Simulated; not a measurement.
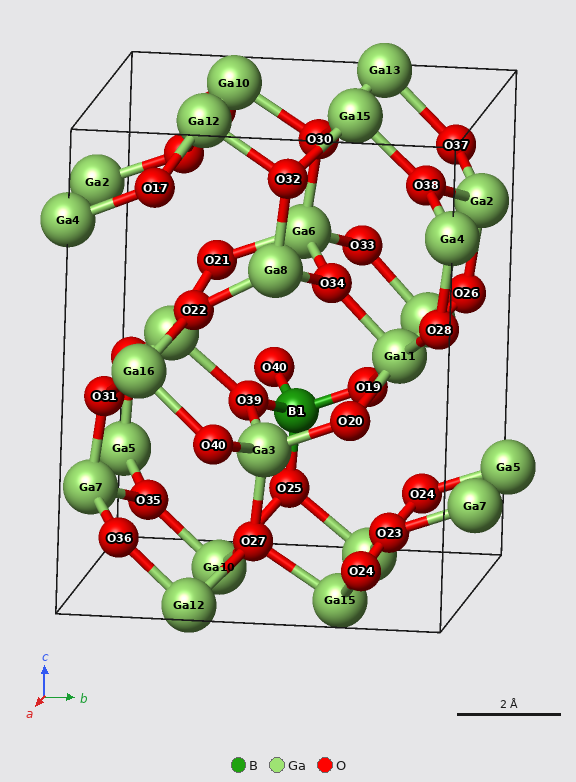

Fig. 1: The structure as given in the input (ball-and-stick view of the cell of the calculation, seen slightly off an axis; atoms are numbered from 1 in the order of the input).

# Run report: Ga15BO24 (charge −1), single-point calculation (part 1 of 2)

Ga15BO24 (defect cell, 40 atoms in the cell, total charge −1), computed with DFT PBE, scalar-relativistic, plane waves, PAW, spin-polarised.

The structure derives from an entry of the Crystallography Open Database. Figures and captions count atoms from 1; the log counts them from 0 in places.

## Output
```
Engine: dft, x86_64-unknown-linux-gnu
Pseudopotentials: kind: paw
Pseudopotential: B, paw, valence charge 3, recommended cutoff 420 eV (normal), B.paw
Pseudopotential: Ga, paw, valence charge 13, recommended cutoff 420 eV (normal), Ga.paw
Pseudopotential: O, paw, valence charge 6, recommended cutoff 420 eV (normal), O.paw
Functional definition: PBE
  parameter kappa = 0.804
  parameter beta = 0.06672455060314922
  exchange = pbe_x(kappa = kappa, mu = beta*pi^2/3)
  correlation = pbe_c(beta = beta)
Crystal: 40 atoms, lattice volume = 417.692 Å³
Basis set: ecut = 420 eV, 8183 PW (Γ), exchange–correlation on 90×108×128 points (8 copies of the dense FFT grid, shifted against one another)
Bands: 212, of which v1, the nominal top of the filled ones, is band 172 counted from 1 (171 counted from 0)
Symmetry: 1 space group operations
Space group: P1 (ITA 1), of the structure as read, at distance tolerance 7.5e-5 Å
Magnetic group: BNS 1.1 (UNI 1), of the structure as read, at distance tolerance 7.5e-5 Å
k-points: 4
Non-local potential: B, projectors of the file, l = 0: 2, l = 1: 2, l = 2: 1
Non-local potential: Ga, projectors of the file, l = 0: 2, l = 1: 2, l = 2: 3, l = 3: 1
Non-local potential: O, projectors of the file, l = 0: 2, l = 1: 2, l = 2: 1
PAW form: soft (Blöchl's): semilocal exchange-correlation on the pseudo side does not see the compensation charge
PAW one-centre angular grid: B, 110 points (default); XC on 64 Gauss nodes
PAW one-centre angular grid: Ga, 590 points (default); XC on 64 Gauss nodes
PAW one-centre angular grid: O, 110 points (default); XC on 64 Gauss nodes
Initial density: superposition of atomic densities (chi_scale 0.1, normalization cell, long waves kept (reshape's long-wave potential 0.41 eV rms))
Starting moments: Σ|m| = 1 μB on 5 of 40 sites
Initial wavefunctions: pseudopotential atomic-orbital guess
Functional: x = pbe(κ = 0.804, μ = 0.2195149727645171), c = pbe(β = 0.06672455060314922)
SCF iter   1: F=—  HF=-70529.574536 eV  |F-HF|=—  |Δ(HF+E_count)|=         —  Δρ=5.08e-2 (↑5.07e-2 ↓5.08e-2)  dr2=2.39e1  dr2_m=1.23e-1  M=0.001 μB ∫|m|=0.194 μB  β_m=0.30  ethr=3.10e-3  ⟨swp⟩=5.5  Hψ=5753  notcnv=0  defer=54
preconditioner: auto → Resta (q_TF=auto, 2.640 Å⁻¹)  ε∞=4.3  [insulator: Δε(μ)=0.196 eV  Ē_g=18.650 eV  σ=0.050 eV  W_gap=0.99  n_scr=124 (ndim 8)  ℏωp=33.6 eV  f_vac=0.000  D(μ)=0.14/eV (n_scr^D=0)  ε∞_Penn≈4.3]
spin=Collinear: Resta preconditioning applied to the charge; magnetization (m = ρ↑ − ρ↓) channel mixes plain (no charge-response kernel on spin).
SCF iter   2: F=—  HF=-70524.980427 eV  |F-HF|=—  |Δ(HF+E_count)|=    4.59e0  Δρ=3.29e-2 (↑3.28e-2 ↓3.29e-2)  dr2=9.59e0  dr2_m=6.77e-2  M=0.003 μB ∫|m|=0.144 μB  β_m=0.30  ethr=3.10e-3  ⟨swp⟩=3.0  Hψ=3324  notcnv=0  defer=282
SCF iter   3: F=—  HF=-70522.377582 eV  |F-HF|=—  |Δ(HF+E_count)|=    2.60e0  Δρ=1.13e-2 (↑1.13e-2 ↓1.12e-2)  dr2=9.58e-1  dr2_m=3.69e-2  M=0.010 μB ∫|m|=0.107 μB  β_m=0.30  ethr=2.79e-3  ⟨swp⟩=4.0  Hψ=3333  notcnv=0  defer=282
SCF iter   4: F=—  HF=-70522.076708 eV  |F-HF|=—  |Δ(HF+E_count)|=   3.01e-1  Δρ=3.74e-3 (↑3.74e-3 ↓3.29e-3)  dr2=7.62e-2  dr2_m=2.01e-2  M=0.014 μB ∫|m|=0.082 μB  β_m=0.30  ethr=2.79e-4  ⟨swp⟩=2.5  Hψ=3044  notcnv=0  defer=280
SCF iter   5: F=—  HF=-70522.124545 eV  |F-HF|=—  |Δ(HF+E_count)|=   4.78e-2  Δρ=2.75e-3 (↑2.74e-3 ↓2.75e-3)  dr2=3.71e-2  dr2_m=1.11e-2  M=0.010 μB ∫|m|=0.064 μB  β_m=0.30  ethr=2.22e-5  ⟨swp⟩=2.4  Hψ=2406  notcnv=0  defer=280
SCF iter   6: F=—  HF=-70522.155929 eV  |F-HF|=—  |Δ(HF+E_count)|=   3.14e-2  Δρ=1.69e-3 (↑1.31e-3 ↓1.69e-3)  dr2=8.11e-3  dr2_m=6.19e-3  M=0.007 μB ∫|m|=0.050 μB  β_m=0.30  ethr=1.08e-5  ⟨swp⟩=2.0  Hψ=2578  notcnv=0  defer=280
SCF iter   7: F=—  HF=-70522.160957 eV  |F-HF|=—  |Δ(HF+E_count)|=   5.03e-3  Δρ=9.84e-4 (↑9.84e-4 ↓9.75e-4)  dr2=6.11e-4  dr2_m=3.47e-3  M=0.005 μB ∫|m|=0.040 μB  β_m=0.30  ethr=2.36e-6  ⟨swp⟩=2.0  Hψ=2788  notcnv=0  defer=280
Mixer restart at iter 7: flushing history
spin-set hold released at iteration 7 (site moments contracting): the magnetisation degrees of freedom join the quasi-Newton model from the next iteration; the mixer history was flushed
SCF iter   8: F=—  HF=-70522.162177 eV  |F-HF|=—  |Δ(HF+E_count)|=   1.22e-3  Δρ=7.36e-4 (↑7.36e-4 ↓7.34e-4)  dr2=3.08e-4  dr2_m=1.96e-3  M=0.004 μB ∫|m|=0.031 μB  β_m=0.65  ethr=1.78e-7  ⟨swp⟩=2.0  Hψ=2303  notcnv=0  defer=280
SCF iter   9: F=—  HF=-70522.163891 eV  |F-HF|=—  |Δ(HF+E_count)|=   1.71e-3  Δρ=8.40e-5 (↑8.40e-5 ↓7.22e-5)  dr2=4.03e-5  dr2_m=8.99e-6  M=0.000 μB ∫|m|=0.005 μB  β_m=0.65  ethr=8.99e-8  ⟨swp⟩=2.0  Hψ=2790  notcnv=0  defer=280
SCF iter  10: F=—  HF=-70522.163594 eV  |F-HF|=—  |Δ(HF+E_count)|=   2.97e-4  Δρ=3.06e-5 (↑2.44e-5 ↓3.06e-5)  dr2=5.79e-6  dr2_m=1.72e-6  M=-0.000 μB ∫|m|=0.002 μB  β_m=0.72  ethr=1.17e-8  ⟨swp⟩=2.0  Hψ=2886  notcnv=0  defer=280
SCF iter  11: F=—  HF=-70522.163598 eV  |F-HF|=—  |Δ(HF+E_count)|=   3.96e-6  Δρ=1.42e-5 (↑1.42e-5 ↓1.08e-5)  dr2=1.68e-6  dr2_m=1.71e-7  M=-0.000 μB ∫|m|=0.001 μB  β_m=0.73  ethr=1.69e-9  ⟨swp⟩=2.0  Hψ=2789  notcnv=0  defer=280
SCF iter  12: F=—  HF=-70522.163599 eV  |F-HF|=—  |Δ(HF+E_count)|=   7.50e-7  Δρ=4.23e-6 (↑4.14e-6 ↓4.23e-6)  dr2=2.49e-7  dr2_m=1.43e-8  M=-0.000 μB ∫|m|=0.000 μB  β_m=0.83  ethr=4.89e-10  ⟨swp⟩=2.0  Hψ=2773  notcnv=0  defer=280
SCF iter  13: F=—  HF=-70522.163599 eV  |F-HF|=—  |Δ(HF+E_count)|=   2.00e-7  Δρ=1.72e-6 (↑1.65e-6 ↓1.72e-6)  dr2=3.95e-8  dr2_m=4.53e-10  M=-0.000 μB ∫|m|=0.000 μB  β_m=0.87  ethr=2.92e-11  ⟨swp⟩=11.9  Hψ=7830  notcnv=0
SCF iter  14: F=-70522.163599 eV  HF=-70522.163599 eV  |F-HF|=1.86e-8  |Δ(HF+E_count)|=   2.15e-8  Δρ=1.33e-6 (↑1.31e-6 ↓1.33e-6)  dr2=2.29e-8  dr2_m=1.24e-10  M=-0.000 μB ∫|m|=0.000 μB  ethr=1.15e-11  ⟨swp⟩=3.0  Hψ=4320  notcnv=0
SCF 1 converged in 14 iterations: F = -70522.163599 eV  dr2 = 2.29e-8
  greatest PAW one-centre occupation: 0.998 electrons in one spin orbital (limit 2), on the Ga atom at site 11 (counted from 0), in its partial waves of l = 2
```

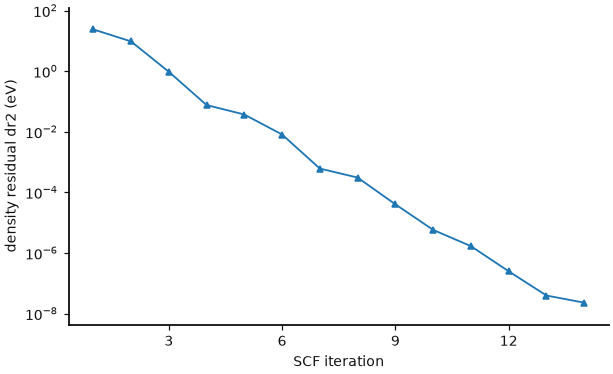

Fig. 2: Convergence of the self-consistent field: density residual dr2 against the SCF iteration. The residual falls at every step.

```
WARN: the starting moments were not kept: the SCF closed with an absolute magnetisation of 2.2e-5 μB, where they sum to 1 μB in size (5 sites). That is at most 0.1 of that sum. Measured as dr2_m measures the in/out step, that magnetisation stands 2.2e-11 eV from none, at or under the dr2_threshold of 1.0e-7 eV: it is no larger than a step whose dr2_m would equal this threshold. The system may hold no moment; this SCF shows only that its start led to no more than that. To try another start: raise the starting moments (crystal.atoms[].spin, magnetization.per_species, magnetization.initial_magnetization, or on a non-collinear deck that types none of these the spinor_matrix: blocks that start its atoms; where the total moment is fixed, keep their sum and leave initial_magnetization as it is; typed ones take the place of any that the run laid by itself, positive ones on a crystal's lanthanoids without a Hubbard term where scf.initial_density.shell_occupations: [] is typed) or, if the notice of its spin-set hold's release reads "site moments contracting" or "site moments show no strong build", lengthen the hold (scf.mixing.spin_hold: { on: { confirm: 4 } }). Each may lead to a state that holds a moment. A second SCF, from the converged charge density, with the starting moments and any scf.initial_density.shell_occupations laid on it anew, would have followed, and was not run: the deck does not ask for one (magnetization.retry_lost_moments is false, the default). To let it run, set magnetization.retry_lost_moments: true and run the deck again, where that key's refused combinations let it; where memory then withholds it, that run's warning says so.
SCF converged after 14 iterations
Magnetization: -0.0000 μB (171.5000 up, 171.5000 down)
Absolute magnetization: 0.0000 μB (∫|ρ↑−ρ↓|, with the PAW one-centre terms)
Spin contamination: 0.0000 ħ² per cell (⟨S²⟩ above its minimum at these occupations)
Per-site moments (μB) at R_I (Å): [(-3.339463323673217e-7, 0.6281675730377136), (6.962757934382162e-8, 0.7615248496364094), (-9.96965474076933e-8, 0.7569486497274686), (7.560637180507226e-8, 0.7628964613599724), (2.789597904840341e-8, 0.7531064749540041), (-5.3711478957085295e-8, 0.7595769417535002), (2.8079634252414306e-8, 0.7473958365690908), (-7.017131993961359e-8, 0.758675407522014), (1.1446939896624355e-7, 0.7931832132010864), (-2.764860628814387e-8, 0.786721098062206), (1.1819132771308285e-7, 0.7939705768096417), (-1.8282594643019105e-8, 0.7847704291515981), (6.157469960544499e-8, 0.7918528562104495), (-4.516935922109787e-9, 0.8031332175086874), (1.8733077192343187e-8, 0.7948374663960107), (-1.250135080995949e-8, 0.804149110925933), (2.1960559613469868e-7, 0.7720412917949259), (2.0054845597334302e-7, 0.7658425389572089), (-1.0847776111511322e-6, 0.6281675730377136), (-2.3325545521250992e-7, 0.7569486497274686), (2.359846190912332e-7, 0.7611118801202237), (4.328341500687738e-7, 0.763774683281999), (-1.4495026966946695e-7, 0.7473958365690908), (-1.9758607516503578e-7, 0.7539662218339285), (-1.0101939291031491e-6, 0.6468983863689451), (-2.860187123384131e-7, 0.7851879794884326), (3.4680274818943296e-7, 0.7694369532137685), (-4.2687719256577857e-7, 0.7737061549630707), (-8.634068184589659e-8, 0.7683364796042205), (2.2318630471941376e-7, 0.7790677374564724), (-1.6181898200861516e-7, 0.7659846193781864), (2.0385036873672596e-7, 0.7760187798881458), (-8.013005318381642e-8, 0.7587783943405072), (-7.441950394807667e-8, 0.758675407522014), (4.462659142006255e-9, 0.7545384396013681), (4.6799159507661165e-9, 0.7531064749540041), (-3.119074467215278e-7, 0.7615248496364094), (-2.6228636533691635e-7, 0.7624810468304886), (-1.0317249446053544e-6, 0.6370908526765283), (-1.0166078210228955e-6, 0.6376554654086982)]
Free energy (F): -70522.163599 eV
Harris-Foulkes:  -70522.163599 eV  (|F-HF|=1.86e-8)
Internal energy: -70522.160346 eV  (E = F + TS)
E sigma→0 (E₀):  -70522.161972 eV
Entropy (-TS):   -0.003253 eV (-0.081 meV/atom)
Fermi energy:    11.877798 eV
--- Per-component energies (eV) ---
  E_band       = -429.806890
  E_kinetic    = 6025.319627
  E_local      = -34969.067666  (includes V_loc(G=0)·N_el)
  E_nonlocal   = 7658.066859
  E_hartree    = 15634.990393
  E_xc         = -2826.114156
  E_vxc        = -3157.325742  (∫ρ·V_xc dr)
  E_paw        = -33842.586762  (= ΣΔE_a)
  E_vpaw       = -7256.837431  (= ΣTr[D̂ρ^β])
  E_aug_tail   = 0.057373  (compensation charges beyond the density's cutoff)
  E_ewald      = -28202.826015
  E_smearing   = -0.003253  (= −TS)
  E_closure    = -0.000000  (closes the sum)
  E_deformation_potential = -16.844407  (in the stress; not in F)
  Σ components = -70522.163599   (vs F -70522.163599, Δ=0.00e0)
--- Forces (eV/Å), atoms counted from 1 ---
  atom   1  B     -0.05385806     0.00588235     0.06892225
  atom   2  Ga     0.18304262     0.02156638     0.03306474
  atom   3  Ga    -0.17418787    -0.00269792    -0.06811640
  atom   4  Ga     0.15418274    -0.01971896     0.02373697
  atom   5  Ga    -0.09090939    -0.01629776     0.02941700
  atom   6  Ga    -0.09045257     0.00980106    -0.07898268
  atom   7  Ga    -0.07747910     0.01886123     0.10541672
  atom   8  Ga    -0.11813033    -0.00758756    -0.11196231
  atom   9  Ga     0.05271474    -0.01115685     0.10087291
  atom  10  Ga     0.02238044    -0.00824160    -0.06703766
  atom  11  Ga     0.08963394     0.01111210     0.10729151
  atom  12  Ga     0.02948081     0.00407349    -0.05020201
  atom  13  Ga     0.03497915     0.00753338    -0.00883176
  atom  14  Ga    -0.01453819    -0.04184494    -0.02154034
  atom  15  Ga     0.01211153    -0.00328240    -0.02205833
  atom  16  Ga     0.00069369     0.04394062    -0.02709432
  atom  17  O      0.04061772     0.01082158     0.10373881
  atom  18  O      0.02147820    -0.01005843     0.15546273
  atom  19  O     -0.00652460     0.01031382    -0.19584668
  atom  20  O      0.02529737    -0.02202157    -0.03675314
  atom  21  O     -0.03451328     0.00264796     0.07577958
  atom  22  O     -0.02340496    -0.00006168     0.08028793
  atom  23  O     -0.02843558    -0.01757439    -0.07314842
  atom  24  O     -0.03640758     0.01500576    -0.06894708
  atom  25  O     -0.05315236     0.00581628     0.07495428
  atom  26  O     -0.00261727     0.00995637    -0.16048214
  atom  27  O      0.08505103    -0.00714547     0.01719341
  atom  28  O     -0.01703973    -0.00530184    -0.14984319
  atom  29  O     -0.02978087     0.00042695    -0.01901203
  atom  30  O      0.04291022     0.00672256     0.07647000
  atom  31  O     -0.08181224     0.00028147    -0.01890092
  atom  32  O      0.01762730    -0.00789978     0.09256729
  atom  33  O      0.07079087    -0.00896341     0.02216905
  atom  34  O      0.06517976     0.00675528     0.02285443
  atom  35  O      0.12108996     0.02142724     0.01028331
  atom  36  O      0.11958709    -0.02127881     0.00631845
  atom  37  O     -0.30586173     0.00388025    -0.03876720
  atom  38  O     -0.25396324    -0.00391320    -0.03787254
  atom  39  O      0.14139004     0.23161362     0.02216602
  atom  40  O      0.16281721    -0.23339498     0.02642477
  max |Σ_I F_I| component: 1.25e-5 eV/Å
--- Band table (eV; the first three rows and the last of 8) ---
  k-point 0 ↑: bands = ["-11.0402", "-10.5773", "-10.2767", "-10.2047", "-9.9695", "-9.9327", "-9.8394", "-9.8199", "-9.7669", "-9.7258", "-9.7168", "-9.6696", "-9.5200", "-9.4499", "-9.4096", "-9.3886", "-9.3230", "-9.3051", "-9.2511", "-9.1721", "-9.0880", "-9.0340", "-8.8542", "-8.7663", "-5.1661", "-5.1575", "-5.1250", "-5.1042", "-5.0883", "-5.0773", "-5.0693", "-5.0404", "-5.0291", "-5.0196", "-5.0055", "-4.9826", "-4.9793", "-4.9589", "-4.9548", "-4.9458",
      "-4.9437", "-4.9296", "-4.9189", "-4.8993", "-4.8920", "-4.8822", "-4.8775", "-4.8744", "-4.8655", "-4.8603", "-4.8495", "-4.8431", "-4.8310", "-4.8215", "-4.8134", "-4.8088", "-4.8001", "-4.7888", "-4.7694", "-4.7671", "-4.7525", "-4.7373", "-4.7278", "-4.7239", "-4.7039", "-4.6970", "-4.6898", "-4.6886", "-4.6841", "-4.6780", "-4.6731", "-4.6651", "-4.6537", "-4.6467", "-4.6404", "-4.6336", "-4.6278", "-4.6237", "-4.6191", "-4.6096",
      "-4.6068", "-4.6026", "-4.6007", "-4.5850", "-4.5777", "-4.5691", "-4.5639", "-4.4729", "-4.4009", "-4.3564", "-4.2850", "-4.1850", "-4.1153", "-4.1099", "-4.0517", "-4.0062", "-3.9578", "-3.8871", "-3.8747", "0.7280", "1.0253", "1.3228", "1.4276", "1.5144", "1.5981", "1.7343", "1.9184", "2.2201", "2.2385", "2.3242", "2.4533", "2.6077", "2.9803", "3.1133", "3.1522", "3.2215", "3.4851", "3.5006", "3.7077", "3.8420",
      "3.9760", "4.1789", "4.2464", "4.3090", "4.3652", "4.5279", "4.6538", "4.6770", "4.8760", "4.9667", "5.1427", "5.2330", "5.3353", "5.3589", "5.4991", "5.6009", "5.6757", "5.7363", "5.7748", "5.8642", "5.9091", "5.9664", "6.0432", "6.1195", "6.2125", "6.3051", "6.3705", "6.4101", "6.4516", "6.5106", "6.7658", "6.8828", "6.9400", "6.9556", "6.9864", "7.0362", "7.0882", "7.1131", "7.1490", "7.1605",
      "7.2474", "7.2779", "7.3307", "7.3825", "7.4776", "7.5985", "7.6115", "7.6627", "7.8211", "7.9044", "7.9617", "10.1897", "12.7182", "12.9643", "13.3810", "13.6230", "13.7573", "13.8503", "14.1303", "14.2658", "14.5005", "14.6979", "14.8476", "14.9417", "14.9866", "15.1076", "15.3743", "15.4332", "15.5755", "15.7971", "15.9518", "16.2040", "16.6444", "16.8467", "16.9942", "17.1498", "17.3366", "17.4576", "17.7013", "18.0795",
      "18.3010", "18.3228", "18.4348", "18.7142", "19.0526", "19.1385", "19.2898", "19.4696", "19.5966", "19.7028", "19.7569", "19.7867"]
```

The run behind this (40 atoms in its input) needed 2.3 min on 4 threads of AMD EPYC 7R43 (Zen 3), with a peak memory of 2 GiB. Launch command: `dft run input.yaml --threads 4 --pin off --max-ram 10240MiB --backend cpu --events-out ev --progress --plain --runs-dir out`. The host was shared, and the program was a development build.
